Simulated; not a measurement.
# TiBrO: magnetic states

This session on TiBrO sets out to find which magnetic order is lowest.

Program: an electronic-structure code. Level of theory: DFT PBE, scalar-relativistic, plane waves, PAW for the base; runs at other levels say so in their headings and inputs. These are calculated values, not measurements.

2 further runs of the same task are left out: 2 that didn't finish. Runs told in other sessions of the task aren't counted.

## Step 1: The system as given

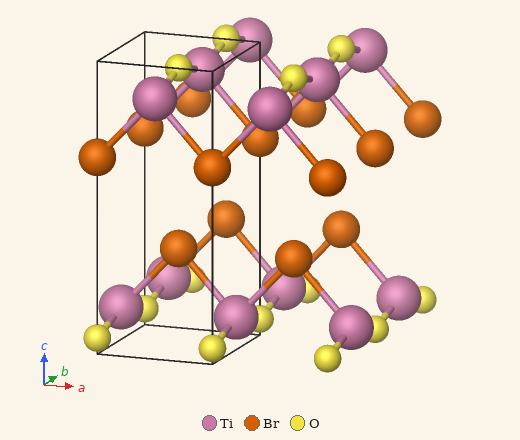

The starting structure, seen slightly off an axis (titanium pink, bromine orange, oxygen yellow). 2×2×1 cells are drawn. Atoms on the faces are drawn again on the opposite ones.

Coordinates:

```cif
data_structure
_symmetry_space_group_name_H-M 'Pmmn:1'
_symmetry_Int_Tables_number 59
_cell_length_a 3.4870
_cell_length_b 3.7870
_cell_length_c 8.5290
_cell_angle_alpha 90.000
_cell_angle_beta 90.000
_cell_angle_gamma 90.000
_cell_volume 112.63
loop_
_atom_site_label
_atom_site_type_symbol
_atom_site_symmetry_multiplicity
_atom_site_Wyckoff_symbol
_atom_site_fract_x
_atom_site_fract_y
_atom_site_fract_z
_atom_site_occupancy
Ti1 Ti 2 b 0.00000 0.50000 0.11080 1
Br1 Br 2 a 0.50000 0.50000 0.32800 1
O1 O 2 a 0.50000 0.50000 0.94500 1
```

The structure comes from the Crystallography Open Database; it is used as listed.

## Step 2: The base input

input.yaml reads:

```yaml
crystal:
  lattice:
    - [3.487, 0.0, 0.0]
    - [0.0, 3.787, 0.0]
    - [0.0, 0.0, 8.529]
  atoms:
    - { symbol: Ti, position: [0.0, 0.5, 0.1108], spin: 0.71 }
    - { symbol: Ti, position: [0.5, 0.0, 0.8892], spin: 0.71 }
    - { symbol: Br, position: [0.5, 0.5, 0.328] }
    - { symbol: Br, position: [0.0, 0.0, 0.672] }
    - { symbol: O, position: [0.5, 0.5, 0.945] }
    - { symbol: O, position: [0.0, 0.0, 0.055] }
basis:
  ecutwfc: 420
kpoints:
  mp_grid: { grid: [10, 10, 4] }
hamiltonian:
  xc: pbe
scf:
  occupations: { method: gaussian, width: 0.1 }
output:
  forces: true
  stress: true
  eigenvalues: true
  populations: true
magnetization:
  spin_polarized: true
```

It was run beforehand and gave: -1951.3621 eV/atom at zero smearing, pressure 1.29 GPa, largest force 0.506 eV/Å, no gap on the mesh, site moments Ti +0.65 (×2) μB, in 12 SCF cycles and 55 s.

## Step 3: Magnetic start with U = 4 eV: no spin polarisation

input.yaml reads:

```yaml
crystal:
  lattice:
    - [3.487, 0.0, 0.0]
    - [0.0, 3.787, 0.0]
    - [0.0, 0.0, 8.529]
  atoms:
    - { symbol: Ti, position: [0.0, 0.5, 0.1108] }
    - { symbol: Ti, position: [0.5, 0.0, 0.8892] }
    - { symbol: Br, position: [0.5, 0.5, 0.328] }
    - { symbol: Br, position: [0.0, 0.0, 0.672] }
    - { symbol: O, position: [0.5, 0.5, 0.945] }
    - { symbol: O, position: [0.0, 0.0, 0.055] }
basis:
  ecutwfc: 420
kpoints:
  mp_grid: { grid: [10, 10, 4] }
hamiltonian:
  xc: pbe
  hubbard: { sites: [{ species: Ti, l: d, u_eff: 4.0 }] }
scf:
  occupations: { method: gaussian, width: 0.05 }
output:
  forces: true
  stress: true
  eigenvalues: true
```

On the command line:

```
> dft run input.yaml --threads 1 --pin off --max-ram 2560MiB --backend cpu --events-out ev --progress --plain --runs-dir out
```

Standard output, cut to the lines that bear on the results:

```text
Warning: RAYON_NUM_THREADS=1 ignored (pool sized by the plan → 1); use --threads N
Ti: projections on atomic orbitals take those of the free atom [Ne] 3s2 3p6 3d2 4s2, of charge +0.00 (hamiltonian.pseudopotentials.projection_atoms); the dataset's partial waves leave at most 4.1e-7 of an orbital's norm unspanned inside its sphere
Br: projections on atomic orbitals take those of the free atom [Ar 3d10] 4s2 4p5, of charge +0.00 (hamiltonian.pseudopotentials.projection_atoms); the dataset's partial waves leave at most 2.8e-6 of an orbital's norm unspanned inside its sphere
O: projections on atomic orbitals take those of the free atom [He] 2s2 2p4, of charge +0.00 (hamiltonian.pseudopotentials.projection_atoms); the dataset's partial waves leave at most 1.9e-8 of an orbital's norm unspanned inside its sphere
[...]
Pseudopotentials: kind: paw
Pseudopotential: Ti, paw, valence charge 12, recommended cutoff 420 eV (normal), Ti.paw
Pseudopotential: Br, paw, valence charge 7, recommended cutoff 420 eV (normal), Br.paw
Pseudopotential: O, paw, valence charge 6, recommended cutoff 420 eV (normal), O.paw
Functional definition: PBE
[...]
Crystal: 6 atoms, lattice volume = 112.628 Å³
Basis set: ecut = 420 eV, 2215 PW (Γ), exchange–correlation on 48×54×120 points (8 copies of the dense FFT grid, shifted against one another)
Bands: 31, of which v1, the nominal top of the filled ones, is band 25 counted from 1 (24 counted from 0)
Symmetry: 8 space group operations
Space group: Pmmn (ITA 59), of the structure as read, at distance tolerance 4.8e-5 Å
k-points: 108 of 400
[...]
SCF iter   1: F=—  HF=-11702.529819 eV  |F-HF|=—  |Δ(HF+E_count)|=         —  Δρ=6.87e-2  dr2=1.85e1  ethr=3.10e-3  ⟨swp⟩=6.7  Hψ=15240  notcnv=0
[...]
SCF iter  16: F=-11701.188910 eV  HF=-11701.188910 eV  |F-HF|=6.48e-9  |Δ(HF+E_count)|=   3.33e-8  Δρ=8.30e-6  dr2=3.73e-8  ethr=2.00e-10  ⟨swp⟩=12.3  Hψ=14717  notcnv=0
the search or the solves at the SCF's close seem to have found levels that the self-consistency loop had missed (the run counts 1). By its estimate they hold under 1e-12 electrons; where the run keeps them, the occupations were computed again with them
[...]
SCF converged after 16 iterations
Free energy (F): -11701.188910 eV
[...]
E sigma→0 (E₀):  -11701.186099 eV
Entropy (-TS):   -0.005622 eV (-0.937 meV/atom)
Fermi energy:    7.914866 eV
[...]
--- Forces (eV/Å), atoms counted from 1 ---
  atom   1  Ti     0.00000000     0.00000000     0.40564227
  atom   2  Ti     0.00000000     0.00000000    -0.40564227
  atom   3  Br     0.00000000     0.00000000     0.28577465
  atom   4  Br     0.00000000     0.00000000    -0.28577465
  atom   5  O      0.00000000     0.00000000     0.01996349
  atom   6  O      0.00000000     0.00000000    -0.01996349
[...]
--- Stress (GPa, compression-positive) ---
       -0.749435       0.000000       0.000000
        0.000000       5.375907       0.000000
        0.000000       0.000000       5.001485
  P = ⅓ Tr σ = 3.2093 GPa (32.093 kbar)
--- Band table (eV; the first three rows and the last of 108) ---
[...]
Occupation matrices written to <dir>
```

It took 38 s on 1 thread of Intel Xeon at 2.80GHz (Skylake/Cascade Lake), shared host; peak memory 0.88 GiB.

Read-out: -1950.1977 eV/atom at zero smearing, pressure 3.21 GPa, largest force 0.406 eV/Å and no gap on the mesh. The log warns that the count of filled bands differs between k-points.

## Step 4: Magnetic start with U = 4 eV: ferromagnetic

Changes to input.yaml since step 3:

```diff
@@ -6,4 +6,4 @@
   atoms:
-    - { symbol: Ti, position: [0.0, 0.5, 0.1108] }
-    - { symbol: Ti, position: [0.5, 0.0, 0.8892] }
+    - { symbol: Ti, position: [0.0, 0.5, 0.1108], spin: 1.0 }
+    - { symbol: Ti, position: [0.5, 0.0, 0.8892], spin: 1.0 }
     - { symbol: Br, position: [0.5, 0.5, 0.328] }
@@ -25 +25,4 @@
   eigenvalues: true
+  populations: true
+magnetization:
+  spin_polarized: true
```

On the command line:

```
> dft run input.yaml --threads 1 --pin off --max-ram 2560MiB --backend cpu --events-out ev --progress --plain --runs-dir out
```

Standard output:

```text
Warning: RAYON_NUM_THREADS=1 ignored (pool sized by the plan → 1); use --threads N
Ti: projections on atomic orbitals take those of the free atom [Ne] 3s2 3p6 3d2 4s2, of charge +0.00 (hamiltonian.pseudopotentials.projection_atoms); the dataset's partial waves leave at most 4.1e-7 of an orbital's norm unspanned inside its sphere
Br: projections on atomic orbitals take those of the free atom [Ar 3d10] 4s2 4p5, of charge +0.00 (hamiltonian.pseudopotentials.projection_atoms); the dataset's partial waves leave at most 2.8e-6 of an orbital's norm unspanned inside its sphere
O: projections on atomic orbitals take those of the free atom [He] 2s2 2p4, of charge +0.00 (hamiltonian.pseudopotentials.projection_atoms); the dataset's partial waves leave at most 1.9e-8 of an orbital's norm unspanned inside its sphere
Engine: dft, x86_64-unknown-linux-gnu
[... 5 set-up lines as earlier in the session ...]
  parameter kappa = 0.804
  parameter beta = 0.06672455060314922
  exchange = pbe_x(kappa = kappa, mu = beta*pi^2/3)
  correlation = pbe_c(beta = beta)
Crystal: 6 atoms, lattice volume = 112.628 Å³
Basis set: ecut = 420 eV, 2215 PW (Γ), exchange–correlation on 48×54×120 points (8 copies of the dense FFT grid, shifted against one another)
Bands: 32, of which v1, the nominal top of the filled ones, is band 25 counted from 1 (24 counted from 0)
[... 2 set-up lines as earlier in the session ...]
Magnetic group: BNS 59.405 (UNI 503), of the structure as read, at distance tolerance 4.8e-5 Å
k-points: 108 of 400
Non-local potential: Ti, projectors of the file, l = 0: 3, l = 1: 2, l = 2: 3, l = 3: 1
Non-local potential: Br, projectors of the file, l = 0: 2, l = 1: 2, l = 2: 2
Non-local potential: O, projectors of the file, l = 0: 2, l = 1: 2, l = 2: 1
PAW form: soft (Blöchl's): semilocal exchange-correlation on the pseudo side does not see the compensation charge
PAW one-centre angular grid: Ti, 590 points (default); XC on 64 Gauss nodes
PAW one-centre angular grid: Br, 110 points (default); XC on 64 Gauss nodes
PAW one-centre angular grid: O, 110 points (default); XC on 64 Gauss nodes
Initial density: superposition of atomic densities (chi_scale 0.1, normalization cell, long waves kept (reshape's long-wave potential 0.10 eV rms))
Starting moments: Σ|m| = 2 μB on 2 of 6 sites
Initial wavefunctions: pseudopotential atomic-orbital guess
Functional: x = pbe(κ = 0.804, μ = 0.2195149727645171), c = pbe(β = 0.06672455060314922)
SCF iter   1: F=—  HF=-11701.222772 eV  |F-HF|=—  |Δ(HF+E_count)|=         —  Δρ=2.27e-2 (↑2.27e-2 ↓2.07e-2)  dr2=2.83e0  dr2_m=1.27e-1  M=2.000 μB ∫|m|=2.509 μB  β_m=1.00  ethr=3.10e-3  ⟨swp⟩=6.5  Hψ=31035  notcnv=0
preconditioner: auto → Kerker (q_TF=auto, 2.383 Å⁻¹)  [metal: Δε(μ)=0.003 eV  Ē_g=8.902 eV  σ=0.050 eV  W_gap=0.04  n_scr=26 (ndim 8)  ℏωp=20.4 eV  f_vac=0.030  D(μ)=6.39/eV (n_scr^D=56)]
spin=Collinear: Kerker preconditioning applied to the charge; magnetization (m = ρ↑ − ρ↓) channel mixes plain (no charge-response kernel on spin).
SCF iter   2: F=—  HF=-11701.642304 eV  |F-HF|=—  |Δ(HF+E_count)|=   4.20e-1  Δρ=2.44e-2 (↑2.44e-2 ↓1.33e-2)  dr2=1.83e0  dr2_m=8.05e-2  M=2.000 μB ∫|m|=2.613 μB  β_m=1.00  ethr=3.10e-3  ⟨swp⟩=2.0  Hψ=9750  notcnv=0  defer=334
SCF iter   3: F=—  HF=-11702.076282 eV  |F-HF|=—  |Δ(HF+E_count)|=   4.34e-1  Δρ=1.12e-2 (↑1.12e-2 ↓4.89e-3)  dr2=2.35e-1  dr2_m=2.59e-2  M=2.000 μB ∫|m|=2.458 μB  β_m=0.30  ethr=3.10e-3  ⟨swp⟩=3.3  Hψ=14353  notcnv=0  defer=333
SCF iter   4: F=—  HF=-11702.615857 eV  |F-HF|=—  |Δ(HF+E_count)|=   5.40e-1  Δρ=8.69e-3 (↑8.69e-3 ↓3.48e-3)  dr2=1.33e-1  dr2_m=2.05e-2  M=2.000 μB ∫|m|=2.412 μB  β_m=0.30  ethr=4.70e-4  ⟨swp⟩=2.2  Hψ=9943  notcnv=0  defer=497
SCF iter   5: F=—  HF=-11702.918500 eV  |F-HF|=—  |Δ(HF+E_count)|=   3.03e-1  Δρ=5.04e-3 (↑2.95e-3 ↓5.04e-3)  dr2=3.33e-2  dr2_m=1.16e-2  M=2.000 μB ∫|m|=2.369 μB  β_m=0.30  ethr=2.67e-4  ⟨swp⟩=3.0  Hψ=13880  notcnv=0  defer=513
SCF iter   6: F=—  HF=-11703.084615 eV  |F-HF|=—  |Δ(HF+E_count)|=   1.66e-1  Δρ=3.57e-3 (↑3.45e-3 ↓3.57e-3)  dr2=1.80e-2  dr2_m=8.52e-3  M=2.000 μB ∫|m|=2.315 μB  β_m=0.30  ethr=6.67e-5  ⟨swp⟩=2.6  Hψ=11649  notcnv=0  defer=519
SCF iter   7: F=—  HF=-11703.172378 eV  |F-HF|=—  |Δ(HF+E_count)|=   8.78e-2  Δρ=3.14e-3 (↑2.09e-3 ↓3.14e-3)  dr2=7.45e-3  dr2_m=5.37e-3  M=2.000 μB ∫|m|=2.285 μB  β_m=0.30  ethr=3.61e-5  ⟨swp⟩=2.3  Hψ=11225  notcnv=0  defer=521
SCF iter   8: F=—  HF=-11703.220306 eV  |F-HF|=—  |Δ(HF+E_count)|=   4.79e-2  Δρ=2.30e-3 (↑1.67e-3 ↓2.30e-3)  dr2=3.48e-3  dr2_m=3.76e-3  M=2.000 μB ∫|m|=2.260 μB  β_m=0.30  ethr=1.49e-5  ⟨swp⟩=2.2  Hψ=11710  notcnv=0  defer=518
Mixer restart at iter 8: flushing history
spin-set hold released at iteration 8 (site moments contracting): the magnetisation degrees of freedom join the quasi-Newton model from the next iteration; the mixer history was flushed
SCF iter   9: F=—  HF=-11703.243871 eV  |F-HF|=—  |Δ(HF+E_count)|=   2.36e-2  Δρ=1.69e-3 (↑1.56e-3 ↓1.69e-3)  dr2=1.79e-3  dr2_m=2.60e-3  M=2.000 μB ∫|m|=2.238 μB  β_m=0.65  ethr=6.96e-6  ⟨swp⟩=1.2  Hψ=7680  notcnv=0  defer=520
SCF iter  10: F=—  HF=-11703.271321 eV  |F-HF|=—  |Δ(HF+E_count)|=   2.75e-2  Δρ=8.81e-4 (↑3.79e-4 ↓8.81e-4)  dr2=8.76e-4  dr2_m=2.50e-4  M=2.000 μB ∫|m|=2.173 μB  β_m=0.65  ethr=3.57e-6  ⟨swp⟩=2.4  Hψ=13216  notcnv=0  defer=520
SCF iter  11: F=—  HF=-11703.271501 eV  |F-HF|=—  |Δ(HF+E_count)|=   1.80e-4  Δρ=4.31e-4 (↑4.31e-4 ↓2.24e-4)  dr2=2.93e-4  dr2_m=9.85e-5  M=2.000 μB ∫|m|=2.164 μB  β_m=0.83  ethr=1.75e-6  ⟨swp⟩=2.1  Hψ=10828  notcnv=0  defer=512
SCF iter  12: F=—  HF=-11703.271649 eV  |F-HF|=—  |Δ(HF+E_count)|=   1.48e-4  Δρ=1.17e-4 (↑1.09e-4 ↓1.17e-4)  dr2=9.82e-5  dr2_m=7.57e-6  M=2.000 μB ∫|m|=2.155 μB  β_m=0.91  ethr=5.86e-7  ⟨swp⟩=2.0  Hψ=9568  notcnv=0  defer=512
SCF iter  13: F=—  HF=-11703.271664 eV  |F-HF|=—  |Δ(HF+E_count)|=   1.48e-5  Δρ=3.91e-5 (↑3.74e-5 ↓3.91e-5)  dr2=3.48e-5  dr2_m=1.85e-7  M=2.000 μB ∫|m|=2.152 μB  β_m=0.94  ethr=1.96e-7  ⟨swp⟩=2.3  Hψ=10963  notcnv=0  defer=512
SCF iter  14: F=—  HF=-11703.271661 eV  |F-HF|=—  |Δ(HF+E_count)|=   3.16e-6  Δρ=2.25e-5 (↑1.73e-5 ↓2.25e-5)  dr2=5.80e-6  dr2_m=1.36e-7  M=2.000 μB ∫|m|=2.152 μB  β_m=0.97  ethr=6.96e-8  ⟨swp⟩=2.1  Hψ=8845  notcnv=0  defer=512
SCF iter  15: F=—  HF=-11703.271660 eV  |F-HF|=—  |Δ(HF+E_count)|=   9.98e-7  Δρ=8.37e-6 (↑8.37e-6 ↓4.64e-6)  dr2=5.66e-7  dr2_m=1.66e-8  M=2.000 μB ∫|m|=2.152 μB  β_m=0.99  ethr=1.16e-8  ⟨swp⟩=2.4  Hψ=10254  notcnv=0  defer=512
iter 16 did not close the SCF: its close was put off for a magnetic moment that had not settled (scf_convergence_deferred on its scf_iter line)
SCF iter  16: F=-11703.271660 eV  HF=-11703.271660 eV  |F-HF|=3.17e-10  |Δ(HF+E_count)|=   3.58e-8  Δρ=3.84e-6 (↑3.84e-6 ↓1.51e-6)  dr2=2.61e-8  dr2_m=4.48e-9  M=2.000 μB ∫|m|=2.152 μB  β_m=0.99  ethr=2.00e-10  ⟨swp⟩=9.6  Hψ=33094  notcnv=0
iter 17 met the thresholds in force, and the SCF goes on: an eigenvalue changes by 0.13 meV, over its tolerance of 0.06 meV (output.eigenvalues, Limitations)
SCF iter  17: F=-11703.271660 eV  HF=-11703.271660 eV  |F-HF|=2.76e-9  |Δ(HF+E_count)|=   2.11e-8  Δρ=1.26e-6 (↑1.26e-6 ↓6.81e-7)  dr2=3.74e-9  dr2_m=2.39e-10  M=2.000 μB ∫|m|=2.152 μB  β_m=1.00  ethr=5.21e-11  ⟨swp⟩=2.1  Hψ=22154  notcnv=0
SCF iter  18: F=-11703.271660 eV  HF=-11703.271660 eV  |F-HF|=1.46e-11  |Δ(HF+E_count)|=  4.46e-10  Δρ=1.90e-7 (↑1.66e-7 ↓1.90e-7)  dr2=8.76e-11  dr2_m=5.59e-12  M=2.000 μB ∫|m|=2.152 μB  ethr=7.47e-12  ⟨swp⟩=1.1  Hψ=19183  notcnv=0
SCF 1 converged in 18 iterations: F = -11703.271660 eV  dr2 = 8.76e-11
Symmetry: 4 space group operations
k-points: 108 of 400 (time reversal used)
Initial density: read from a saved state, or passed on in memory by an earlier SCF of this step, an earlier step, the calling program or the single point that the run made first
Starting moments: Σ|m| = 2 μB on 2 of 6 sites; this step starts from the density that it was given
Initial wavefunctions: those read from a saved state, or passed on in memory by an earlier step or the calling program
iter 1 solved again at ethr=1.00e-12 eV; its pass at ethr=2.00e-6 eV (dr2=8.75e-11 eV) is discarded
SCF iter   1: F=—  HF=-11703.271660 eV  |F-HF|=—  |Δ(HF+E_count)|=         —  Δρ=1.91e-7 (↑1.66e-7 ↓1.91e-7)  dr2=8.74e-11  dr2_m=5.58e-12  M=2.000 μB ∫|m|=2.152 μB  ethr=1.00e-12  ⟨swp⟩=1.0  Hψ=38384  notcnv=0
preconditioner: auto → Resta (q_TF=auto, 2.383 Å⁻¹)  ε∞=5.3  [insulator: Δε(μ)=2.375 eV  Ē_g=9.807 eV  σ=0.050 eV  W_gap=1.00  n_scr=26 (ndim 8)  ℏωp=20.4 eV  f_vac=0.067  D(μ)=0.00/eV (n_scr^D=0)  ε∞_Penn≈5.3]
spin=Collinear: Resta preconditioning applied to the charge; magnetization (m = ρ↑ − ρ↓) channel mixes plain (no charge-response kernel on spin).
SCF iter   2: F=—  HF=-11703.271662 eV  |F-HF|=—  |Δ(HF+E_count)|=   2.21e-6  Δρ=4.21e-5 (↑4.21e-5 ↓3.27e-5)  dr2=1.19e-5  dr2_m=4.65e-8  M=2.000 μB ∫|m|=2.152 μB  ethr=2.00e-6  ⟨swp⟩=1.0  Hψ=24884  notcnv=0
SCF iter   3: F=—  HF=-11703.271660 eV  |F-HF|=—  |Δ(HF+E_count)|=   2.25e-6  Δρ=3.59e-6 (↑2.85e-6 ↓3.59e-6)  dr2=6.98e-8  dr2_m=1.11e-9  M=2.000 μB ∫|m|=2.152 μB  ethr=2.00e-10  ⟨swp⟩=1.9  Hψ=16007  notcnv=0
SCF iter   4: F=-11703.271660 eV  HF=-11703.271660 eV  |F-HF|=4.37e-11  |Δ(HF+E_count)|=   3.34e-8  Δρ=9.38e-8 (↑8.90e-8 ↓9.38e-8)  dr2=5.25e-11  dr2_m=4.49e-13  M=2.000 μB ∫|m|=2.152 μB  ethr=1.57e-10  ⟨swp⟩=1.0  Hψ=14688  notcnv=0
an SCF along what the orbitals of the run's state read of its open shells (or to have them read: on a GPU, or by another smearing), with 4 of the crystal's symmetry operations given up, reached no lower state that the run goes on to. This is no proof of a minimum
k-points: 156 of 400
iter 1 solved again at ethr=1.00e-12 eV; its pass at ethr=2.00e-6 eV (dr2=8.75e-11 eV) is discarded
SCF iter   1: F=—  HF=-11703.271660 eV  |F-HF|=—  |Δ(HF+E_count)|=         —  Δρ=1.91e-7 (↑1.66e-7 ↓1.91e-7)  dr2=8.74e-11  dr2_m=5.58e-12  M=2.000 μB ∫|m|=2.152 μB  ethr=1.00e-12  ⟨swp⟩=1.0  Hψ=55660  notcnv=0
spin=Collinear: Resta preconditioning applied to the charge; magnetization (m = ρ↑ − ρ↓) channel mixes plain (no charge-response kernel on spin).
SCF iter   2: F=-11703.271660 eV  HF=-11703.271660 eV  |F-HF|=1.82e-11  |Δ(HF+E_count)|=  4.55e-11  Δρ=9.54e-8 (↑9.54e-8 ↓8.57e-8)  dr2=2.71e-11  dr2_m=5.33e-13  M=2.000 μB ∫|m|=2.152 μB  ethr=1.00e-12  ⟨swp⟩=1.0  Hψ=43299  notcnv=0
SCF 2 converged in 2 iterations: F = -11703.271660 eV  dr2 = 2.71e-11
SCF converged after 18 iterations
an eigenvalue changed by more than its tolerance at an iteration that met the thresholds in force, so the SCF went on 1 time: the last check found none over its tolerance
Magnetization: 2.0000 μB (26.0000 up, 24.0000 down)
Absolute magnetization: 2.1347 μB (∫|ρ↑−ρ↓|, with the PAW one-centre terms)
Spin contamination: 0.0070 ħ² per cell (⟨S²⟩ above its minimum at these occupations)
Per-site moments (μB) at R_I (Å): [(0.6918889208930729, 0.8053623191988615), (0.6918889208930727, 0.8053623191988614), (-0.006435508033485355, 1.0493682232365733), (-0.006435508033485011, 1.0493682232365729), (-0.017034034936914914, 0.8053623191988614), (-0.017034034936914938, 0.8053623191988615)]
Free energy (F): -11703.271660 eV
Harris-Foulkes:  -11703.271660 eV  (|F-HF|=1.46e-11)
Internal energy: -11703.271660 eV  (E = F + TS)
E sigma→0 (E₀):  -11703.271660 eV
Fermi energy:    7.274468 eV
--- Per-component energies (eV) ---
  E_band       = -522.124735
  E_kinetic    = 1163.693758
  E_local      = -5779.726893  (includes V_loc(G=0)·N_el)
  E_nonlocal   = 252.049267
  E_hartree    = 2458.759499
  E_xc         = -873.324280
  E_vxc        = -641.542418  (∫ρ·V_xc dr)
  E_hubbard    = 4.440700  (on-site DFT+U / exact-exchange correction)
  E_vhub       = -0.439405  (the Hubbard potential's part of the band-sum identity)
  E_paw        = -6903.709914  (= ΣΔE_a)
  E_vpaw       = -433.683361  (= ΣTr[D̂ρ^β])
  E_aug_tail   = 0.005291  (compensation charges beyond the density's cutoff)
  E_ewald      = -2025.459087
  E_smearing   = -0.000000  (= −TS)
  E_closure    = -0.000000  (closes the sum)
  Σ components = -11703.271660   (vs F -11703.271660, Δ=0.00e0)
--- Forces (eV/Å), atoms counted from 1 ---
  atom   1  Ti     0.00000000     0.00000000    -0.02721473
  atom   2  Ti     0.00000000     0.00000000     0.02721473
  atom   3  Br     0.00000000     0.00000000     0.42671727
  atom   4  Br     0.00000000     0.00000000    -0.42671727
  atom   5  O      0.00000000     0.00000000     0.39667881
  atom   6  O      0.00000000     0.00000000    -0.39667881
  max |Σ_I F_I| component: 0.00e0 eV/Å
--- Stress (GPa, compression-positive) ---
        6.443597       0.000000       0.000000
        0.000000       6.371548       0.000000
        0.000000       0.000000       4.566784
  P = ⅓ Tr σ = 5.7940 GPa (57.940 kbar)
--- Band table (eV; the first three rows and the last of 216) ---
  k-point 0 ↑: bands = ["-51.3720", "-51.3426", "-27.8550", "-27.7613", "-27.5495", "-27.5286", "-27.4558", "-27.4324", "-12.3666", "-11.4774", "-8.1101", "-7.9379", "0.7586", "1.4017", "1.6667", "1.9955", "3.1008", "3.7002", "3.7444", "4.6791", "4.7755", "4.9228", "5.0910", "5.2094", "5.2339", "5.4341", "8.4616", "9.3709", "9.9422", "10.0332", "10.1198", "10.1230"]
  k-point 1 ↑: bands = ["-51.3720", "-51.3425", "-27.8550", "-27.7613", "-27.5495", "-27.5286", "-27.4558", "-27.4324", "-12.3665", "-11.4775", "-8.1319", "-7.9140", "0.6813", "1.4018", "1.7483", "1.9956", "3.2774", "3.6903", "3.7443", "4.3652", "4.8409", "4.9170", "5.1558", "5.1738", "5.2164", "5.4429", "8.4617", "9.3708", "9.9022", "10.0014", "10.0714", "10.4130"]
  k-point 2 ↑: bands = ["-51.3720", "-51.3425", "-27.8550", "-27.7614", "-27.5495", "-27.5286", "-27.4558", "-27.4324", "-12.3664", "-11.4775", "-8.1497", "-7.8942", "0.6159", "1.4017", "1.8138", "1.9958", "3.6785", "3.6809", "3.7443", "3.8694", "4.9114", "4.9522", "5.0674", "5.1848", "5.2232", "5.4515", "8.4617", "9.3707", "9.8753", "9.9828", "10.0966", "10.5322"]
  k-point 107 ↓: bands = ["-50.4804", "-50.4804", "-27.5943", "-27.5943", "-26.4505", "-26.4505", "-26.2720", "-26.2720", "-11.3122", "-11.3122", "-7.4553", "-7.4553", "0.5372", "0.5372", "2.4406", "2.4406", "2.7354", "2.7354", "2.7960", "2.7960", "3.9673", "3.9673", "4.3157", "4.3157", "9.6427", "9.6427", "10.2431", "10.2431", "10.9797", "10.9797", "11.3434", "11.3434"]
Occupation matrices written to <dir>
--- Löwdin populations: 6 sites ---
  site symbol       q [e]    m [muB]
     0     Ti     10.7970     1.0224
     1     Ti     10.7970     1.0224
     2     Br      7.2796    -0.0093
     3     Br      7.2796    -0.0093
     4      O      6.8168    -0.0217
     5      O      6.8168    -0.0217
  spilling = 0.004262 (of n_electrons = 50.000000)
```

Run time: 4.2 min. Hardware: 1 thread of Intel Xeon at 2.80GHz (Skylake/Cascade Lake), shared host; peak memory 2.3 GiB.

Read-out: -1950.5453 eV/atom at zero smearing, pressure 5.79 GPa, largest force 0.427 eV/Å and a gap of 2.37 eV on the mesh. Site moments in spheres: Ti +0.69 (×2) μB; cell moment 2.00 μB.

(Continued in part 2 of 2.)
